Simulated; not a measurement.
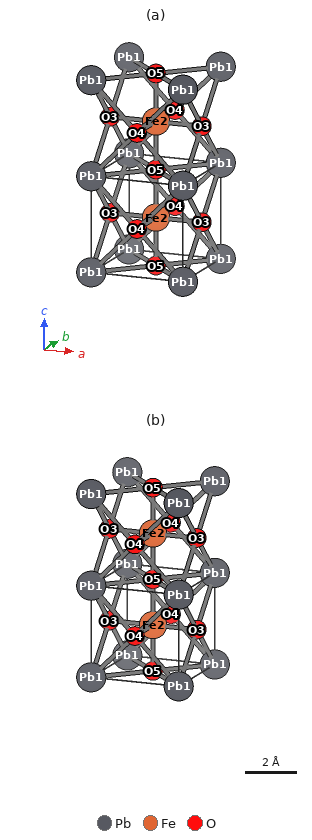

The structure of solid FePbO3 (set up in Pm-3m) before (top) and after (bottom) a relaxation, at one scale.

A ball-and-stick model of the cell of the calculation, repeated 1 × 1 × 2 with one cell outlined, seen slightly off an axis.

The run lets cell and atoms move.

Method: Kohn-Sham DFT of a periodic cell, LDA, built-in PAW.

The input:
```yaml
crystal:
  lattice:
    - [3.947544, 0.0, 0.0]
    - [0.0, 3.947544, 0.0]
    - [0.0, 0.0, 3.947544]
  atoms:
    - { symbol: Pb, position: [0.0, 0.0, 0.0] }
    - { symbol: Fe, position: [0.5, 0.5, 0.5], spin: 3.0 }
    - { symbol: O, position: [0.0, 0.5, 0.5] }
    - { symbol: O, position: [0.5, 0.0, 0.5] }
    - { symbol: O, position: [0.5, 0.5, 0.0] }
hamiltonian:
  xc: lda
  pseudopotentials: { kind: paw }
magnetization:
  spin_polarized: true
kpoints:
  mp_grid: { grid: [7, 7, 7] }
scf:
  occupations: { method: fermi_dirac, width: 0.05 }
output:
  forces: true
  stress: true
  eigenvalues: true
  write_density: true
  write_potential: true
  elf: true
  volumetric_format: npy
relax:
  f_tol: 0.01
  max_steps: 40
  cell: { stress_tol: 0.05 }
```

Run as
```bash
dft run input.yaml --threads 2 --pin off --max-ram 5632MiB --backend cpu --events-out ev --progress --plain --runs-dir out
```

Describe what moved and what it gained.

No atom moves by more than 0.005 Å relative to the cell. The drawn cell changes as follows: a = b = c 3.948 → 3.765 Å (−4.6 %); the volume changes by −13.2 %. Some distances before and after: Pb1–O3 2.791 → 2.662 Å, Fe2–O3 1.974 → 1.883 Å. The space group stays Pm-3m (No. 221). After 5 accepted moves (7 points after the start) the energy has fallen by 0.544 eV per cell of the calculation. All forces vanish by symmetry, so only the cell relaxes. Pressure: −18.30 GPa at the start and 0.00 GPa at the end. The SCF was repeated twice at an unchanged geometry on a basis and grid sized afresh for the cell, which shifted the energy by 23.9 meV per cell of the calculation at most.

Run time: the LDA cell relaxation behind this (5 atoms in its input) took 34 s of wall time on 2 threads of Arm Neoverse V1, with a peak memory of 0.38 GiB. The host was shared with other jobs. The program was a development build.
